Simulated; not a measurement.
## Single-point calculation, with input and output: TiO₂ (part 2 of 3)

Continued. System: TiO₂ (slab, 42 atoms in the cell). Method: DFT PBEsol, scalar-relativistic, plane waves, PAW, no spin polarisation; cutoff 420 eV, 6×5×1 k-mesh, Gaussian smearing of 0.05 eV. The structure derives from an entry of the Crystallography Open Database. It belongs to a series of runs on one base structure; here: repeats removed: -2.

**Output, continued**
```
--- Forces (eV/Å), atoms counted from 1 ---
  atom   1  Ti    -1.12529501     0.20801431     2.66100403
  atom   2  Ti     1.12529501     0.20801431     2.66100403
  atom   3  O      0.71237045    -0.20662994    -1.76761876
  atom   4  O     -0.71237045    -0.20662994    -1.76761876
  atom   5  O     -0.19615815    -0.00604428    -1.80477328
  atom   6  O      0.19615815    -0.00604428    -1.80477328
  atom   7  Ti    -0.18783067     0.03231423     1.67916387
  atom   8  Ti     0.18783067     0.03231423     1.67916387
  atom   9  O      0.19968158    -0.00974444    -0.75336659
  atom  10  O     -0.19968158    -0.00974444    -0.75336659
  atom  11  O     -0.14589510     0.02908635    -0.64145341
  atom  12  O      0.14589510     0.02908635    -0.64145341
  atom  13  Ti    -0.08952366    -0.09042421     1.23540633
  atom  14  Ti     0.08952366    -0.09042421     1.23540633
  atom  15  O      0.16052412     0.04471375    -0.59922924
  atom  16  O     -0.16052412     0.04471375    -0.59922924
  atom  17  O     -0.15621838     0.05390836    -0.60328788
  atom  18  O      0.15621838     0.05390836    -0.60328788
  atom  19  Ti    -0.09014100    -0.10386529     1.19222133
  atom  20  Ti     0.09014100    -0.10386529     1.19222133
  atom  21  O      0.15816737     0.04885145    -0.59164366
  atom  22  O     -0.15816737     0.04885145    -0.59164366
  atom  23  O     -0.15595606     0.05743560    -0.59847898
  atom  24  O      0.15595606     0.05743560    -0.59847898
  atom  25  Ti    -0.10218957    -0.10214275     1.18648708
  atom  26  Ti     0.10218957    -0.10214275     1.18648708
  atom  27  O      0.17244598     0.05201355    -0.61937113
  atom  28  O     -0.17244598     0.05201355    -0.61937113
  atom  29  O     -0.13740312     0.08211420    -0.59108871
  atom  30  O      0.13740312     0.08211420    -0.59108871
  atom  31  Ti    -0.18627592    -0.09117427     1.17793308
  atom  32  Ti     0.18627592    -0.09117427     1.17793308
  atom  33  O      0.38233629     0.01582584    -0.97578773
  atom  34  O     -0.38233629     0.01582584    -0.97578773
  atom  35  O     -0.16463152     0.21541296    -0.80100222
  atom  36  O      0.16463152     0.21541296    -0.80100222
  atom  37  Ti    -0.24085288    -0.53465126     3.14196829
  atom  38  Ti     0.24085288    -0.53465126     3.14196829
  atom  39  O      0.08477129     0.08159306    -1.04427648
  atom  40  O     -0.08477129     0.08159306    -1.04427648
  atom  41  O     -0.11129625     0.22338486    -0.88281094
  atom  42  O      0.11129625     0.22338486    -0.88281094
  max |Σ_I F_I| component: 1.58e-5 eV/Å
--- Stress (GPa, compression-positive) ---
       -1.526403       0.000000       0.000000
        0.000000      -1.625843      -0.010544
        0.000000      -0.010544      -1.504736
  P = ⅓ Tr σ = -1.5523 GPa (-15.523 kbar)
--- Band table (eV; the first three rows and the last of 12) ---
  k-point 0: bands = ["-55.8209", "-55.8075", "-55.7905", "-55.7867", "-55.4745", "-55.4653", "-55.0718", "-55.0626", "-54.6627", "-54.6536", "-54.2236", "-54.2145", "-53.4279", "-53.4186", "-32.4578", "-32.4542", "-32.2952", "-32.2764", "-32.2354", "-32.2106", "-32.1685", "-32.1220", "-32.1210", "-32.1190", "-32.0673", "-32.0313", "-31.9667", "-31.9458", "-31.8618", "-31.8564", "-31.7775", "-31.7734", "-31.5751", "-31.5560", "-31.4594", "-31.4547", "-31.3739", "-31.3708", "-31.1643", "-31.1449",
      "-31.0502", "-31.0453", "-30.9649", "-30.9617", "-30.7149", "-30.6936", "-30.6110", "-30.6058", "-30.5273", "-30.5236", "-29.9130", "-29.8718", "-29.8257", "-29.8105", "-29.7603", "-29.7548", "-17.4810", "-16.7816", "-16.7436", "-16.6092", "-16.5356", "-16.1331", "-15.9052", "-15.8313", "-15.8310", "-15.6843", "-15.4208", "-15.3884", "-15.3344", "-15.2145", "-15.0029", "-14.9759", "-14.9133", "-14.6244", "-14.5896", "-14.5583", "-14.4952", "-14.1249", "-14.0829", "-14.0499",
      "-13.4857", "-13.2504", "-12.9483", "-12.7340", "-4.9516", "-4.5917", "-4.3315", "-4.2328", "-4.1693", "-4.1523", "-3.8534", "-3.6814", "-3.6523", "-3.6265", "-3.5591", "-3.4361", "-3.3644", "-3.2635", "-3.1504", "-3.0949", "-3.0487", "-2.9998", "-2.9733", "-2.7711", "-2.6563", "-2.6422", "-2.5825", "-2.5588", "-2.4603", "-2.4302", "-2.2491", "-2.1706", "-2.1249", "-2.0807", "-1.9828", "-1.9776", "-1.8860", "-1.8659", "-1.7125", "-1.6752",
      "-1.5605", "-1.5042", "-1.4957", "-1.3989", "-1.3928", "-1.2940", "-1.2332", "-1.1413", "-1.0817", "-0.9675", "-0.9119", "-0.7954", "-0.6837", "-0.6252", "-0.6207", "-0.5527", "-0.5140", "-0.4562", "-0.4071", "-0.2142", "-0.1521", "-0.1015", "-0.0690", "-0.0499", "0.1554", "0.2159", "0.2408", "0.3432", "0.4249", "0.4354", "0.6600", "0.7057", "0.7566", "0.8405", "0.9810", "1.1423", "1.2101", "1.2357", "1.2903", "1.5657",
      "1.7551", "1.8053", "1.8889", "1.9042", "1.9515", "2.0195", "2.3508", "2.4803", "2.5841", "2.6180", "2.6419", "2.7058", "2.8587", "2.9050", "2.9143", "3.0524", "3.1088", "3.2428", "3.2600", "3.3895", "3.4525", "3.6265", "3.6489", "3.7199", "3.8318", "3.8634", "3.9693", "4.0650", "4.0935", "4.2862", "4.3094", "4.4020", "4.4823", "4.5002", "4.5161", "4.7138", "4.7642", "4.7790", "4.8123", "4.9699",
      "5.2029", "5.2309", "5.2415", "5.2656", "5.3178", "5.4702", "5.6458", "5.7594", "5.7664", "5.8264"]
  k-point 1: bands = ["-55.8197", "-55.8088", "-55.7900", "-55.7869", "-55.4736", "-55.4662", "-55.0709", "-55.0635", "-54.6619", "-54.6545", "-54.2228", "-54.2154", "-53.4270", "-53.4195", "-32.4545", "-32.4518", "-32.2939", "-32.2780", "-32.2290", "-32.2041", "-32.1656", "-32.1375", "-32.1272", "-32.1223", "-32.0608", "-32.0340", "-31.9626", "-31.9459", "-31.8546", "-31.8512", "-31.7859", "-31.7834", "-31.5705", "-31.5552", "-31.4522", "-31.4496", "-31.3824", "-31.3809", "-31.1596", "-31.1440",
      "-31.0431", "-31.0402", "-30.9733", "-30.9718", "-30.7099", "-30.6928", "-30.6040", "-30.6010", "-30.5356", "-30.5336", "-29.9033", "-29.8677", "-29.8223", "-29.8100", "-29.7702", "-29.7634", "-17.4019", "-16.8072", "-16.7267", "-16.5439", "-16.5090", "-16.0596", "-16.0027", "-15.8396", "-15.7974", "-15.6115", "-15.5154", "-15.3635", "-15.3534", "-15.1506", "-15.0964", "-14.9528", "-14.9375", "-14.6859", "-14.5700", "-14.5324", "-14.5224", "-14.2320", "-14.0738", "-14.0591",
      "-13.4929", "-13.3268", "-12.9369", "-12.7550", "-4.8257", "-4.5336", "-4.1578", "-4.1320", "-4.0729", "-3.9895", "-3.8398", "-3.6238", "-3.6207", "-3.5481", "-3.4561", "-3.4260", "-3.2325", "-3.2161", "-3.1327", "-3.1070", "-3.0307", "-2.9410", "-2.8051", "-2.7662", "-2.6406", "-2.6363", "-2.5410", "-2.4987", "-2.4242", "-2.3883", "-2.3475", "-2.1705", "-2.1299", "-2.0748", "-2.0646", "-1.9218", "-1.8750", "-1.8585", "-1.7781", "-1.7186",
      "-1.6385", "-1.5559", "-1.4685", "-1.4193", "-1.3206", "-1.2959", "-1.2109", "-1.2036", "-1.0850", "-1.0692", "-0.9503", "-0.9380", "-0.8147", "-0.7593", "-0.6944", "-0.6433", "-0.5659", "-0.4459", "-0.4118", "-0.3716", "-0.2700", "-0.2167", "-0.0895", "-0.0562", "0.0547", "0.0554", "0.2071", "0.2370", "0.3049", "0.3682", "0.4701", "0.5799", "0.6279", "0.7427", "0.7996", "0.9621", "1.0985", "1.1516", "1.3180", "1.3859",
      "1.6151", "1.7787", "1.8187", "1.9766", "1.9996", "2.0524", "2.3058", "2.4229", "2.5485", "2.5884", "2.6758", "2.7435", "2.7884", "2.9076", "2.9393", "3.1606", "3.2310", "3.3584", "3.4551", "3.4917", "3.6311", "3.6457", "3.7784", "3.8627", "3.9168", "3.9454", "4.0557", "4.1731", "4.2964", "4.3379", "4.3694", "4.4575", "4.5037", "4.5503", "4.7049", "4.7233", "4.7824", "4.8009", "4.8814", "5.0279",
      "5.1702", "5.2302", "5.2615", "5.3063", "5.3569", "5.5489", "5.5490", "5.8045", "5.8087", "5.8971"]
  k-point 2: bands = ["-55.8164", "-55.8123", "-55.7890", "-55.7878", "-55.4713", "-55.4685", "-55.0686", "-55.0658", "-54.6596", "-54.6568", "-54.2205", "-54.2177", "-53.4246", "-53.4218", "-32.4489", "-32.4479", "-32.2899", "-32.2835", "-32.2081", "-32.1906", "-32.1659", "-32.1647", "-32.1367", "-32.1314", "-32.0501", "-32.0408", "-31.9541", "-31.9479", "-31.8358", "-31.8357", "-31.8068", "-31.8067", "-31.5612", "-31.5555", "-31.4343", "-31.4336", "-31.4043", "-31.4032", "-31.1502", "-31.1444",
      "-31.0251", "-31.0245", "-30.9952", "-30.9942", "-30.6997", "-30.6934", "-30.5862", "-30.5855", "-30.5570", "-30.5563", "-29.8810", "-29.8654", "-29.8091", "-29.8063", "-29.7914", "-29.7850", "-17.2013", "-16.9736", "-16.5954", "-16.4941", "-16.3815", "-16.2015", "-15.9123", "-15.7979", "-15.7561", "-15.7243", "-15.4624", "-15.3608", "-15.3321", "-15.2984", "-15.0268", "-14.9446", "-14.9187", "-14.8869", "-14.5637", "-14.4961", "-14.4650", "-14.4212", "-14.1025", "-14.0670",
      "-13.5057", "-13.4605", "-12.8914", "-12.8172", "-4.5782", "-4.4568", "-3.9526", "-3.9391", "-3.8256", "-3.8115", "-3.6950", "-3.5329", "-3.5092", "-3.4443", "-3.3618", "-3.2346", "-3.1592", "-3.0903", "-3.0437", "-2.9361", "-2.8982", "-2.8788", "-2.7788", "-2.6732", "-2.6433", "-2.6037", "-2.5602", "-2.4581", "-2.3925", "-2.3200", "-2.2346", "-2.2275", "-2.1870", "-2.1084", "-2.0335", "-1.9957", "-1.9819", "-1.9440", "-1.7774", "-1.6989",
      "-1.6478", "-1.5963", "-1.5498", "-1.5337", "-1.4635", "-1.3881", "-1.2521", "-1.2404", "-1.2058", "-1.1971", "-1.0526", "-0.9992", "-0.8876", "-0.8223", "-0.7839", "-0.7142", "-0.6660", "-0.5947", "-0.5521", "-0.4667", "-0.4503", "-0.3127", "-0.3092", "-0.2171", "-0.1422", "-0.0542", "-0.0436", "0.0203", "0.1195", "0.1850", "0.2772", "0.4142", "0.4625", "0.5748", "0.6669", "0.7977", "0.8725", "1.0790", "1.2378", "1.3631",
      "1.4679", "1.6542", "1.7852", "1.8593", "2.1726", "2.3105", "2.3114", "2.3780", "2.4155", "2.5386", "2.5581", "2.5984", "2.8303", "3.0429", "3.0710", "3.1876", "3.4787", "3.5346", "3.5733", "3.6897", "3.7312", "3.8645", "3.9664", "4.0011", "4.0708", "4.2330", "4.2645", "4.3661", "4.4010", "4.4149", "4.4217", "4.5283", "4.5360", "4.7404", "4.7431", "4.8251", "4.8252", "4.8728", "4.9296", "5.1401",
      "5.1875", "5.1972", "5.2502", "5.2847", "5.2974", "5.3499", "5.4066", "5.6852", "5.7192", "5.9104"]
  k-point 11: bands = ["-55.8142", "-55.8140", "-55.7888", "-55.7883", "-55.4699", "-55.4698", "-55.0672", "-55.0672", "-54.6581", "-54.6581", "-54.2190", "-54.2190", "-53.4232", "-53.4232", "-32.4579", "-32.4533", "-32.2948", "-32.2927", "-32.2225", "-32.2181", "-32.1574", "-32.1475", "-32.1182", "-32.1177", "-32.0478", "-32.0411", "-31.9562", "-31.9554", "-31.8637", "-31.8635", "-31.7738", "-31.7737", "-31.5650", "-31.5648", "-31.4618", "-31.4616", "-31.3708", "-31.3707", "-31.1540", "-31.1538",
      "-31.0525", "-31.0522", "-30.9617", "-30.9617", "-30.7038", "-30.7036", "-30.6128", "-30.6126", "-30.5238", "-30.5238", "-29.8951", "-29.8950", "-29.8197", "-29.8196", "-29.7555", "-29.7555", "-17.0151", "-16.9683", "-16.7015", "-16.6750", "-16.2039", "-16.1992", "-15.9099", "-15.8938", "-15.7217", "-15.7147", "-15.4360", "-15.4354", "-15.2863", "-15.2857", "-15.0217", "-15.0199", "-14.8630", "-14.8599", "-14.5976", "-14.5933", "-14.3669", "-14.3429", "-14.1386", "-14.1283",
      "-13.4004", "-13.3540", "-12.9601", "-12.8609", "-4.7492", "-4.7490", "-4.3189", "-4.3129", "-4.0092", "-3.9978", "-3.7613", "-3.7526", "-3.6564", "-3.6113", "-3.4579", "-3.4564", "-3.2599", "-3.2215", "-3.1252", "-3.0901", "-2.9604", "-2.9153", "-2.7680", "-2.7253", "-2.5434", "-2.4899", "-2.4634", "-2.4442", "-2.3472", "-2.2449", "-2.2315", "-2.1447", "-2.0076", "-1.9980", "-1.8862", "-1.7585", "-1.7515", "-1.6860", "-1.6564", "-1.6006",
      "-1.5334", "-1.5080", "-1.4206", "-1.3603", "-1.3488", "-1.2681", "-1.0921", "-1.0718", "-0.9911", "-0.9265", "-0.8202", "-0.8128", "-0.7535", "-0.7293", "-0.6531", "-0.5595", "-0.5022", "-0.4056", "-0.3643", "-0.3396", "-0.1929", "-0.1690", "-0.1039", "-0.0543", "0.0135", "0.0256", "0.1030", "0.1566", "0.2514", "0.2592", "0.4110", "0.4236", "0.5755", "0.6448", "0.6761", "0.7356", "0.8598", "0.9803", "1.0959", "1.2828",
      "1.3610", "1.6111", "1.8641", "1.9019", "2.1084", "2.1420", "2.2273", "2.2775", "2.3798", "2.4502", "2.5700", "2.7192", "2.7547", "2.7965", "3.1429", "3.2377", "3.3234", "3.3299", "3.3870", "3.4348", "3.6686", "3.6996", "3.8334", "3.8483", "3.9302", "3.9392", "4.2479", "4.2608", "4.2771", "4.3421", "4.3538", "4.4123", "4.4143", "4.5490", "4.7036", "4.7157", "4.7859", "4.7964", "4.8486", "4.8723",
      "5.2008", "5.2201", "5.2502", "5.2541", "5.2800", "5.5333", "5.5435", "5.7059", "5.7103", "5.8045"]
```

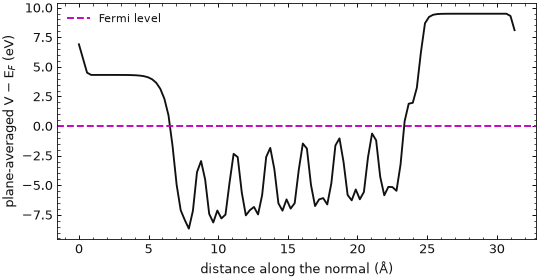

**Figure 1.** Plane average of the electrostatic potential energy of an electron across the cell, from the Fermi level. The vacuum level lies 9.49 eV above the Fermi level on the upper side and 4.32 eV on the lower.

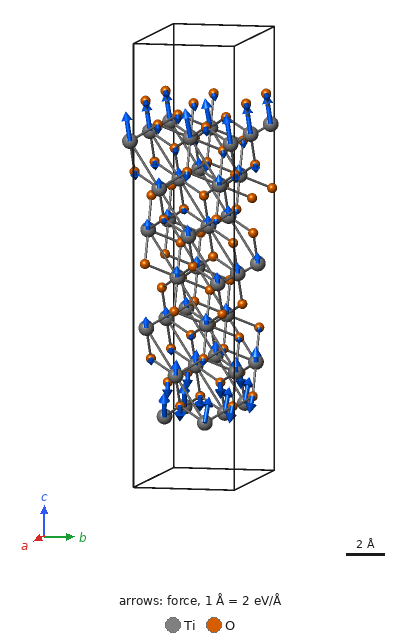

**Figure 2.** Forces on the atoms as blue arrows (ball-and-stick view of the 2 × 1 repeat of the cell, with the vacuum cut short, seen slightly off an axis). The largest act on Ti37, Ti38 (3.20 eV/Å); Ti1, Ti2 (2.90 eV/Å); O3, O4 (1.92 eV/Å); O5, O6 (1.82 eV/Å), among others. Atoms are counted from 1 in the order of the input and aren't labelled in the picture. The geometry is not a stationary point of this energy.

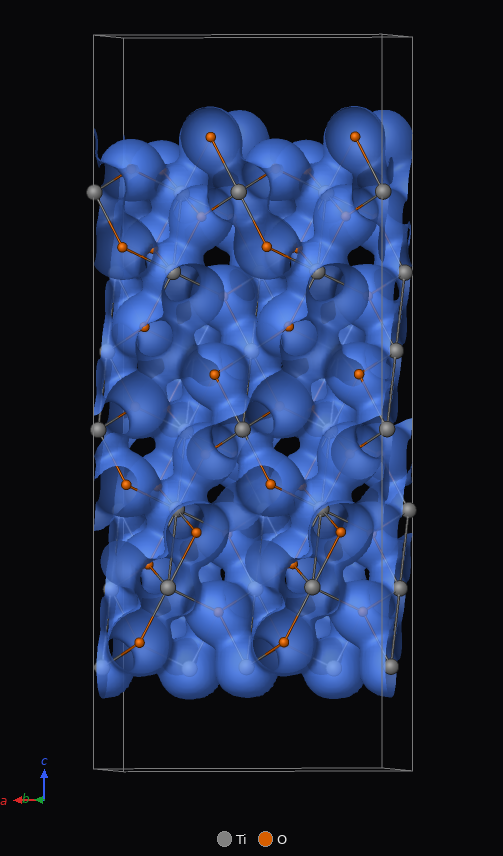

**Figure 3.** Isosurface of the valence charge density (pseudo) at 0.3 e/Å³ (blue), seen at an oblique angle. Sticks mark near contacts. At this value the density is joined into sheets; it holds about 90 % of the electrons treated as valence (semicore included). It is pinched off along the Ti–Ti (2.94 Å) contacts. On the grid the lowest density along these lines, outside the cores, is 0.74 e/Å³ (Ti–O, 1.94 Å) and 0.26 e/Å³ (Ti–Ti, 2.94 Å). In a PAW calculation such maps are meaningful between the atoms, not at the nuclei.

The PBEsol single point behind this (42 atoms in its input) took 73 s of wall time on 4 threads of Intel Xeon 6975P-C (Granite Rapids), with a peak memory of 3.8 GiB. Command: `dft run input.yaml --threads 4 --pin off --max-ram 10240MiB --backend cpu --events-out ev --progress --plain --runs-dir out`. The host was shared with other jobs. The program was a development build.
